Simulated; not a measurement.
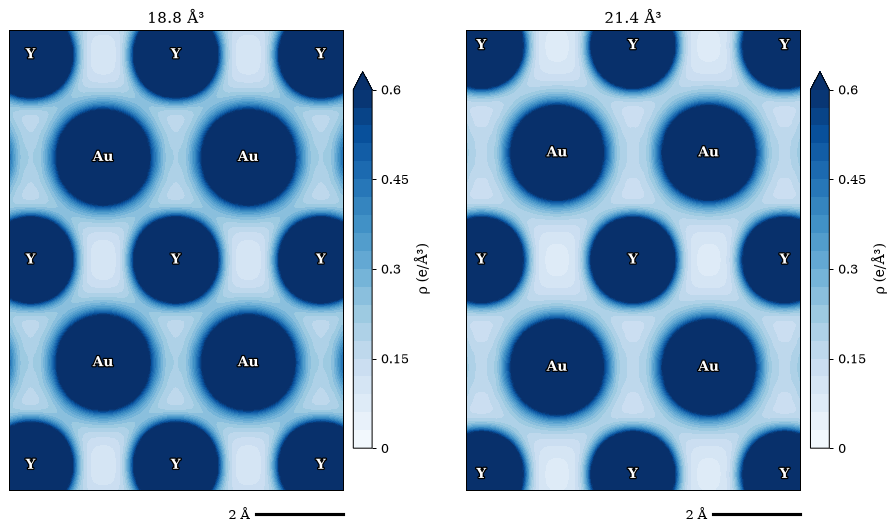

YAu. The valence electron density of cells scaled evenly to different volumes (given per atom above each panel), on the (110) plane of each (indices in the axes of the cell below), at one length scale and on one colour scale.

Method: DFT r2SCAN, scalar-relativistic, plane waves, PAW.

Core electrons are frozen (PAW), and the valence fields are smoothed inside the atomic spheres.

The largest cell:

```
CELL_PARAMETERS angstrom
3.50063 0.00000 0.00000
0.00000 3.50063 0.00000
0.00000 0.00000 3.50063
ATOMIC_POSITIONS crystal
Y 0.50000 0.50000 0.50000
Au 0.00000 0.00000 0.00000
```

| volume (Å³/atom) | Y–Au contact in the plane (Å) | ρ at its midpoint (e/Å³) | pressure (GPa) | 
| --- | --- | --- | --- |
| 18.82 | 2.902 | 0.263 | 30.0 | 
| 20.43 | 2.983 | ? | ? | 
| 21.45 | 3.032 | 0.214 | 8.0 | 

**What values belong in the row with question marks?**

Over the known rows ln ρ falls by 1.59 per Å of Y–Au distance (the line through the two), which gives 0.231 e/Å³ at 2.983 Å; the calculation gives 0.231 e/Å³. For the pressure, a straight line in volume between the neighbouring rows gives 16.5 GPa; the calculation gives 15.0, lower because pressure rises ever faster on compression.

Cost: 3 timed runs behind this (inputs of 2 atoms) took 35 to 36 s of wall time each, on one thread of Arm Neoverse V2. Launch command: `dft run input.yaml --threads 1 --pin off --max-ram 2560MiB --backend cpu --events-out ev --progress --plain --runs-dir out`. The hosts were shared, so the times are rough. The program was a development build.
